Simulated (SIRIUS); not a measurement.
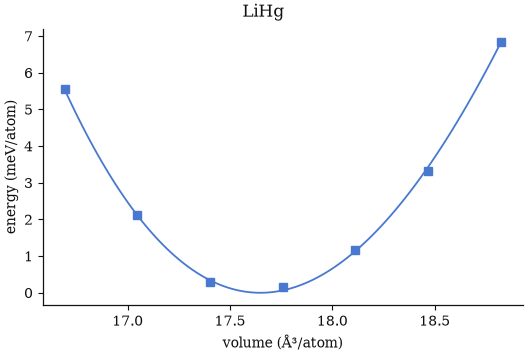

The picture above shows the energy against volume for LiHg, space group Pm-3m (No. 221).

Structure:
```cif
data_structure
_symmetry_space_group_name_H-M 'P 1'
_symmetry_Int_Tables_number 1
_cell_length_a 3.2870
_cell_length_b 3.2870
_cell_length_c 3.2870
_cell_angle_alpha 90.000
_cell_angle_beta 90.000
_cell_angle_gamma 90.000
_cell_volume 35.51
loop_
_atom_site_label
_atom_site_type_symbol
_atom_site_fract_x
_atom_site_fract_y
_atom_site_fract_z
_atom_site_occupancy
Hg1 Hg 0.50000 0.50000 0.50000 1
Li1 Li 0.00000 0.00000 0.00000 1
```

Calculation (SIRIUS 7.12.0): all-electron LAPW DFT, no spin polarisation; energies at scaled volumes of the given cell, shape and fractions fixed, counted from the fit's minimum, third-order Birch-Murnaghan fit. Level: AM05.

```json
{"setting": "k mesh", "value": "8×8×8"}
{"setting": "occupations", "value": "Fermi–Dirac"}
{"setting": "smearing width", "value": "0.05 eV"}
{"setting": "potentials", "value": "all electron FP LAPW"}
{"setting": "program settings", "value": "basis apw+lo standard, gk cutoff 3.4 1/bohr, pw cutoff 20 1/bohr"}
```

This calculation gives: equilibrium volume 17.65 Å³/atom and bulk modulus 31.2 GPa.

Now the level changes from AM05 to PBEsol. How do these quantities change?

The equilibrium volume falls from 17.65 to 17.39 Å³/atom (−1.5 %) and the bulk modulus rises from 31.2 to 34.0 GPa (+9.0 %).

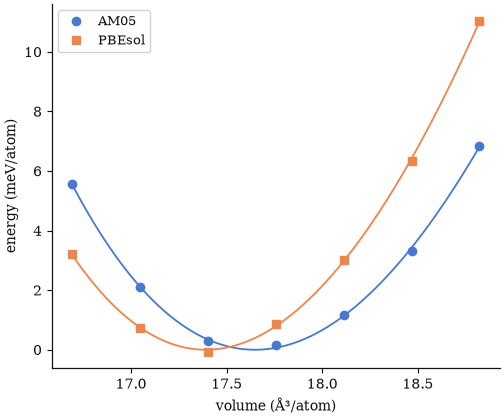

The two results together.

For both, limits of the calculation: spin-orbit coupling left out, heavy elements.

V0 and the bulk modulus come from third-order Birch–Murnaghan fits.

Wall-clock times with 2 atoms in the input: PBEsol equation of state, 6.1 min on one thread of Arm Neoverse V2; AM05 equation of state, 7.1 min on one thread of Arm Neoverse V1. The times give a sense of scale, and aren't a controlled comparison. The hosts were shared with other jobs, which can slow a run.
